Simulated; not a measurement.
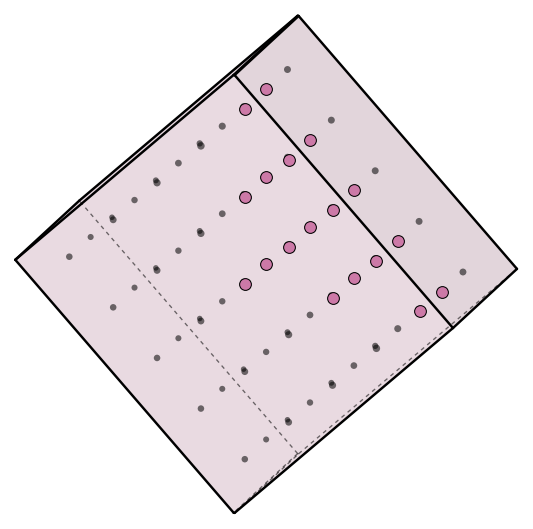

The Γ-centred 3×5×5 k-point mesh of a calculation on BaTiO3 (DFT, PAW plane waves, r2scan), folded into the first Brillouin zone of the 10-atom cell that was run; each point of the zone's surface is drawn once. One point of each star is marked in colour. Space group Amm2.

```
Ba Ti O
1.0
    -7.89384    0.00000    0.00000
     0.00000   -2.80390    2.81033
     0.00000    2.80390    2.81033
Ba Ti O
2 2 6
Direct
  0.00000 0.00000 0.00000
  0.50000 0.00000 0.00000
  0.25000 0.51000 0.51000
  0.75000 0.51000 0.51000
  0.00000 0.49000 0.49000
  0.50000 0.49000 0.49000
  0.25000 0.98400 0.49000
  0.75000 0.98400 0.49000
  0.25000 0.49000 0.98400
  0.75000 0.49000 0.98400
```

Q: To how many irreducible points do the crystal's point group and time reversal reduce the mesh (magnetic order left aside)?

A: 18 of 75.

Q: List one member of each star with its weight, in the reciprocal vectors of this cell.

A:
| k₁ | k₂ | k₃ | weight |
| --- | --- | --- | --- |
| 0 | 0 | 0 | 1 |
| −1/3 | 0 | 0 | 2 |
| 0 | 0 | 1/5 | 4 |
| −1/3 | 0 | 1/5 | 8 |
| 0 | 1/5 | 1/5 | 2 |
| 0 | −1/5 | 1/5 | 2 |
| −1/3 | 1/5 | 1/5 | 4 |
| −1/3 | −1/5 | 1/5 | 4 |
| 0 | 0 | 2/5 | 4 |
| −1/3 | 0 | 2/5 | 8 |
| 0 | 1/5 | 2/5 | 4 |
| 0 | −1/5 | 2/5 | 4 |
| −1/3 | 1/5 | 2/5 | 8 |
| −1/3 | −1/5 | 2/5 | 8 |
| 0 | 2/5 | 2/5 | 2 |
| 0 | −2/5 | 2/5 | 2 |
| −1/3 | 2/5 | 2/5 | 4 |
| −1/3 | −2/5 | 2/5 | 4 |

Q: How fine is the mesh?

A: Spacing |bᵢ|/nᵢ = 0.265, 0.317, 0.317 1/Å (2π included).

The run behind this (10 atoms in its input) needed 2.5 min of wall time on 2 threads of Arm Neoverse V1. The command was `dft run input.yaml --threads 2 --pin off --max-ram 4096MiB --backend cpu --events-out ev --progress --plain --runs-dir out`. The host was shared, so the time is rough. The program was a development build.
